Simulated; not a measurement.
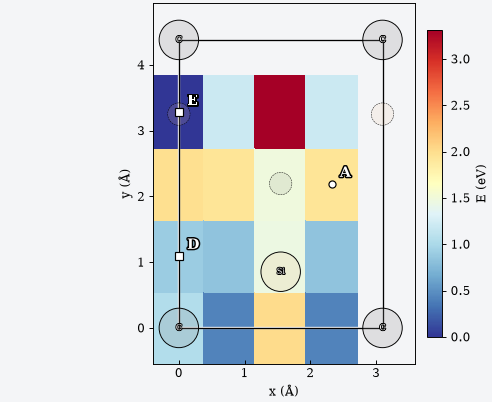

O on a SiC(110) slab cut from the F-43m phase, its upper half relaxed before the scan (32 atoms of substrate and one adsorbate in a 2 × 2 cell). 
- O is moved over the surface cell; relaxed at each place: the height of the adsorbate's atoms; substrate rigid; the origin of the map has the adsorbate above C29.
- Places are given modulo a cell vector. The map is drawn in real space over the plane of the surface.
- The scan uses a 4 × 4 grid; 12 points were computed and 4 follow by symmetry.
- Places are given in fractions of the 1 × 1 surface cell.
- Energies are in eV, from the lowest grid point.
- Energies and slopes of some neighbouring points disagree (a jump in structure or state, or too coarse a mesh). The magnetic moment jumps between some neighbouring points.
- Method: DFT PBE, scalar-relativistic, plane waves, PAW. Settings: cutoff 420 eV, k-mesh 5×3×1, gaussian smearing 0.05 eV, spin-polarised.

Drawn: one coloured cell a grid point, labelled circles for the atoms of the top layer and small ones for the second layer, the outline of one cell of the plane, lettered points.

### Rank the lettered points by energy, lowest first.

E (0.00 eV), D (0.90 eV), A (1.93 eV).

PAW datasets: the set soft_1.

Time and hardware: a run of the calculation behind this (33 atoms in its input) took 84 min of wall time on 4 threads of Arm Neoverse V2. Launch command: `dft run input.yaml --threads 4 --pin off --max-ram 12288MiB --backend cpu --events-out ev --progress --plain --runs-dir out`. The host was shared with other jobs. The program was a development build.
